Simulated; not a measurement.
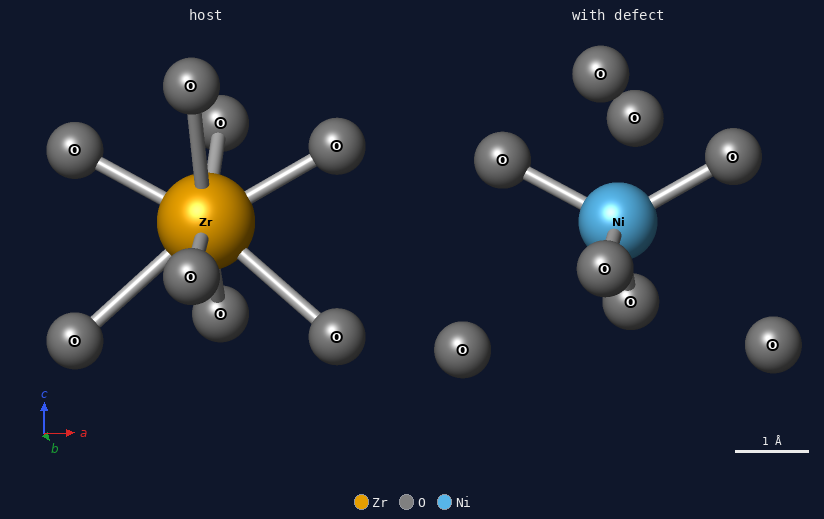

Left: perfect ZrO2. Right: the same region with one point defect, after relaxing the atoms in a supercell of 48 sites. The picture is a ball-and-stick view of the atoms within 3.3 Å of one point, seen from a free direction.

Method: DFT PBE, scalar-relativistic, plane waves, PAW. Settings: plane-wave cutoff 420 eV; k-point mesh 2 × 2 × 2; occupations gaussian; smearing width 0.01 eV; mesh shifted by (0.5, 0.5, 0.5); collinear spin. The cell is small and the k-mesh coarse, so the numbers are rough. The axes drawn are those of the host's conventional cell.

### What kind of defect was made?

A zirconium atom is replaced by nickel.

The charge state of the cell is 0.

### What does the relaxation do around it?

In the host the Zr atom has 8 O at 2.08 to 2.43 Å; the Ni atom ends with 4 O at 1.82 Å. Of the host's atoms, an oxygen atom moves furthest from its site, by 0.36 Å. The cell's net moment is 2.00 μB. Relaxing the atoms from the host's sites lowers the energy by 1.08 eV. At a tolerance of 0.02 Å the relaxed supercell has space group I-42m.

Wall-clock times with 48 atoms in the input, where recorded: PBE single point, 7.9 s on 4 threads of AMD EPYC 7R43 (Zen 3); PBE relaxation, 11 min on 4 threads of Arm Neoverse V1. This isn't a like-for-like benchmark. The machines were shared, so the times are rough. The program was a development build.
